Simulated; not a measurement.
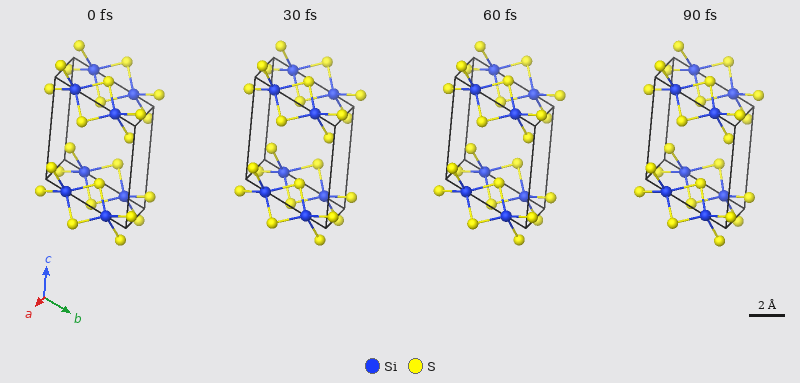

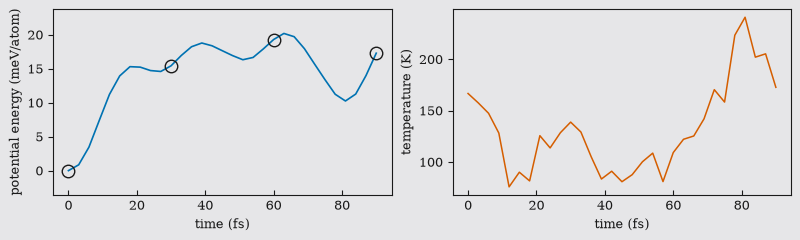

Molecular dynamics of a 6-atom cell of SiS2 (built on the measured structure type), 90 fs long. Frames and the history of the run. A ball-and-stick model of the reduced simulation cell, seen slightly off an axis. Bonds to atoms that aren't drawn are left out. Lengths and directions refer to the drawn axes.

Level of theory: DFT, PBEsol, plane waves, PAW. Settings: plane-wave cutoff 420 eV; k-point mesh 4 × 4 × 4; Fermi-Dirac smearing 0.02 eV; Langevin thermostat (NVT); set temperature 200 K; time step 3 fs.

Input
```yaml
crystal:
  lattice:
    - [-2.7433908183, 4.8180676674, 2.7616510829]
    - [2.7433908183, -4.8180676674, 2.7616510829]
    - [2.7433908183, 4.8180676674, -2.7616510829]
  atoms:
    - { symbol: Si, position: [0.75, 0.75, 0.0] }
    - { symbol: Si, position: [0.25, 0.25, 0.0] }
    - { symbol: S, position: [0.1177775564, 0.2122162985, 0.3299938549] }
    - { symbol: S, position: [0.8822224436, 0.7877837015, 0.6700061451] }
    - { symbol: S, position: [0.6177775564, 0.2877837015, 0.9055612579] }
    - { symbol: S, position: [0.3822224436, 0.7122162985, 0.0944387421] }
kpoints:
  mp_grid: { grid: [4, 4, 4] }
hamiltonian:
  xc: pbesol
scf:
  occupations: { method: fermi_dirac, width: 0.02 }
md:
  ensemble: nvt_langevin
  temperature: 200
  timestep: 3.0
  n_steps: 30
  initial_velocities: maxwell_boltzmann
  seed: 2978
```

Launched with:
```bash
dft run input.yaml --threads 4 --pin off --max-ram 5529MiB --backend cpu --events-out ev --progress --plain --runs-dir out
```

Question: What happens in this trajectory?

Answer: Over the second half the temperature averages 146 K (spread ±51 K). The potential energy still changes at the end, so equilibrium isn't shown. The potential energy in the second half lies on average 16.0 meV per atom above the first frame. In the second half of the run the atoms are, in the root-mean-square, this far from where they began (common drift taken out): Si 0.08 Å, S 0.07 Å. The run lasts only 90 fs, too short to tell vibration from diffusion.

The run took 16 s on 4 threads of AMD EPYC 9R45 96-Core Processor (Zen 5), on a shared host, peak memory 0.56 GiB.
